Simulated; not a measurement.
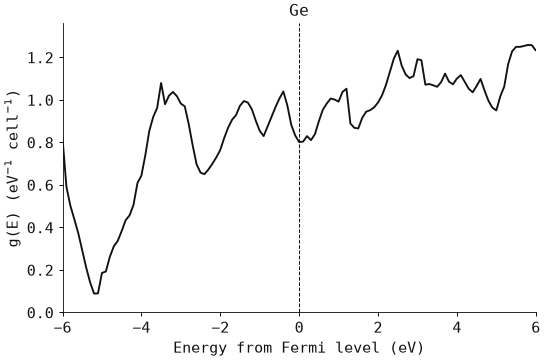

Density of states. Energies are counted from the Fermi level.

Structure: Ge, space group Cmcm, close to P6_3/mmc, 2 atoms in the primitive cell; a = 2.99 Å, b = 2.99 Å, c = 4.73 Å, α = 90.00°, β = 90.00°, γ = 120.33°.

Computed with an electronic-structure code: PBEsol, built-in PAW, no spin polarisation, no spin-orbit coupling, 10×10×6 k mesh in the self-consistent step, 420 eV cutoff, Fermi-Dirac smearing of 0.05 eV.

**What is the density of states at the Fermi level?**

It is a metal. The density of states at the Fermi level is about 0.83 per eV and cell (mean within 0.25 eV), or 0.42 per atom.

The density of states comes from the program's own step for it, whose mesh and broadening can differ from those of the self-consistent step. The PAW data sets were made with another functional. This isn't the form of Ge at room conditions, which is diamond.

Run time: the run behind this (2 atoms in its input) took 5.1 s of wall time on 2 threads of Arm Neoverse V1, with a peak memory of 0.41 GiB. The host was shared with other jobs. The program was a development build.
